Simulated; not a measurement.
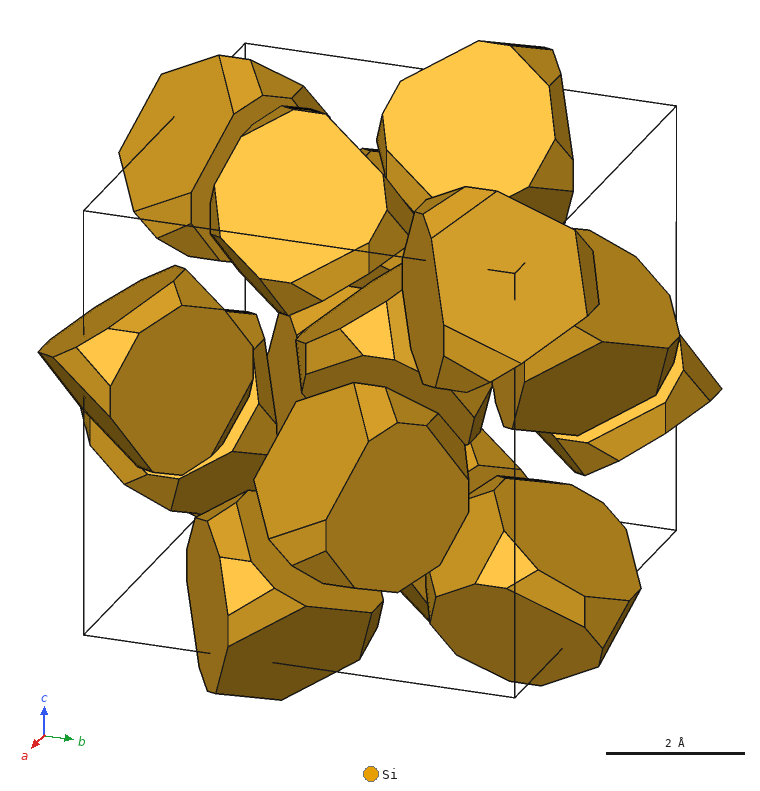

Computed Voronoi cells of the atoms in the unit cell of Si (space group Ia-3 (No. 206), a = 6.697 Å, b = 6.697 Å, c = 6.697 Å, α = 90.00°, β = 90.00°, γ = 90.00°), coloured by the element inside, shrunk a little to part them. Source: the end point of a relaxation with DFT, RPBE, plane waves (420 eV) with PAW, scalar-relativistic.

```tsv
site	Wyckoff	x	y	z
Si	16c	0.1012	0.1012	0.1012
```

Question: What share of the volume falls to each element, and how large are the cells?

Answer: Si: 18.8 Å³ per atom, 100 % of the volume. The partition uses no radii, so it reflects positions alone and not ionic sizes.

Timing: the RPBE relaxation behind this (8 atoms in its input) took 2.9 s on 4 threads of Intel Xeon Platinum 8375C (Ice Lake), with a peak memory of 0.5 GiB. The host was shared with other jobs. The program was a development build.
